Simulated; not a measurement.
System: a (101) slab cut from Al3Ru2 (I4/mmm), unrelaxed, of composition Al2Ru (not the bulk's), ended by Al planes, 18 atoms in the cell.

```yaml
crystal:
  lattice:
    - [3.10156, 0.00000, 0.00000]
    - [-1.55078, 7.34536, 0.00000]
    - [0.00000, 0.00000, 25.27059]
  atoms:
    - { symbol: Al, position: [0.22982, 0.45965, 0.29679] }
    - { symbol: Al, position: [0.04457, 0.08915, 0.32005] }
    - { symbol: Al, position: [0.85932, 0.71864, 0.34331] }
    - { symbol: Ru, position: [0.66812, 0.33624, 0.36732] }
    - { symbol: Ru, position: [0.46560, 0.93120, 0.39275] }
    - { symbol: Al, position: [0.27440, 0.54880, 0.41676] }
    - { symbol: Al, position: [0.08915, 0.17829, 0.44002] }
    - { symbol: Al, position: [0.90390, 0.80779, 0.46328] }
    - { symbol: Ru, position: [0.71269, 0.42539, 0.48729] }
    - { symbol: Ru, position: [0.51017, 0.02034, 0.51271] }
    - { symbol: Al, position: [0.31897, 0.63794, 0.53672] }
    - { symbol: Al, position: [0.13372, 0.26744, 0.55998] }
    - { symbol: Al, position: [0.94847, 0.89694, 0.58324] }
    - { symbol: Ru, position: [0.75727, 0.51454, 0.60725] }
    - { symbol: Ru, position: [0.55475, 0.10949, 0.63268] }
    - { symbol: Al, position: [0.36354, 0.72709, 0.65669] }
    - { symbol: Al, position: [0.17829, 0.35659, 0.67995] }
    - { symbol: Al, position: [0.99304, 0.98608, 0.70321] }
```

Method: DFT PBE, scalar-relativistic, plane waves, PAW, no spin polarisation, 11×5×1 k mesh, Gaussian smearing of 0.1 eV.

What does the potential across the slab give for the work function?

The work function is 3.84 eV, the same on both faces. The two vacuum levels agree, so the slab has no net dipole along its normal. The outermost atoms are 10.3 Å apart, which leaves 15.0 Å of vacuum in a cell 25.3 Å high.

The atoms aren't at rest in this cell (largest force 1.5 eV/Å), so the relaxed material can differ.

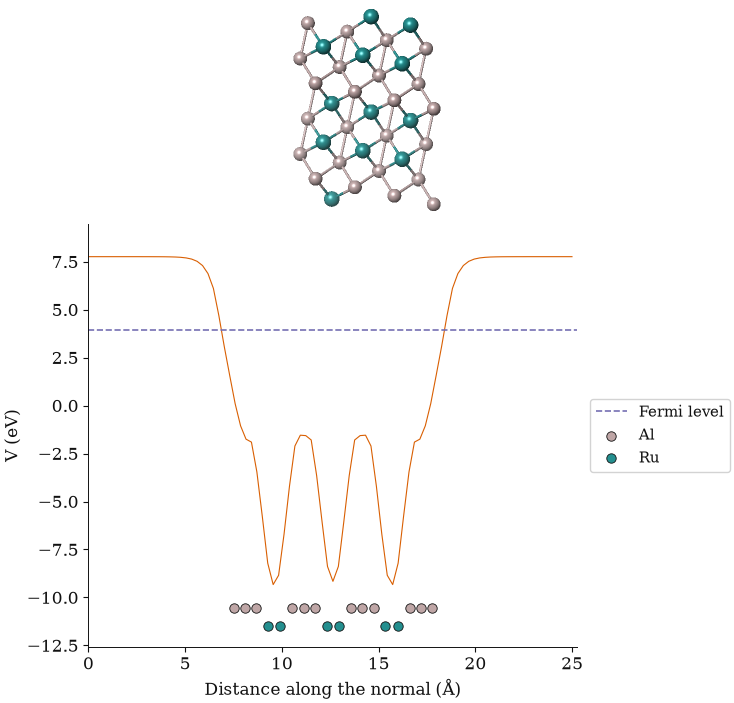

Plane-averaged electrostatic potential energy of an electron across the slab; circles at the bottom mark the heights of the atoms. The structure is drawn too.

The PBE single point behind this (18 atoms in its input) took 4.3 min of wall time on 2 threads of Intel Xeon at 2.5 GHz (Skylake/Cascade Lake), with a peak memory of 1.5 GiB. The command was `dft run input.yaml --threads 2 --pin off --max-ram 5120MiB --backend cpu --events-out ev --progress --plain --runs-dir out`. The host was shared, and the program was a development build.
